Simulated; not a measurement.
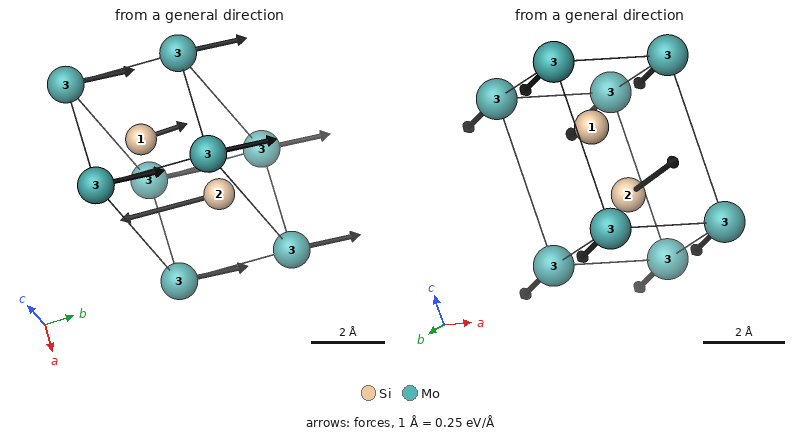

The crystal in a spheres-only representation, seen from two general directions. Thin lines show the cell (the run's own, in a reduced setting), with boundary atoms drawn in all their periodic places. The arrows are the computed forces on the atoms.

System: Si2Mo. Electronic-structure method: DFT PBE, scalar-relativistic, plane waves, PAW. Parameters: a cutoff energy of 420 eV, k-points about 0.20 Å⁻¹ apart, Gaussian smearing of 0.05 eV, no spin polarisation.

**Is the structure at a minimum of the energy?**

No. The atoms still feel forces of up to about 0.61 eV/Å, far above a usual threshold of 0.01 to 0.03 eV/Å.

**Find the atom with the largest force.**

Si2, about 0.61 eV/Å.

**List the mean force on each species.**

Mean magnitudes: about Si 0.42 eV/Å, Mo 0.37 eV/Å.

Provenance: a structure as deposited in the Crystallography Open Database. The cell was then strained or its atoms displaced on purpose. A calculation with the program used it as input.

Time and hardware: the PBE single point behind this (3 atoms in its input) took 8.3 s of wall time on 4 threads of Arm Neoverse V2, with a peak memory of 0.76 GiB. The host was shared, and the program was a development build.
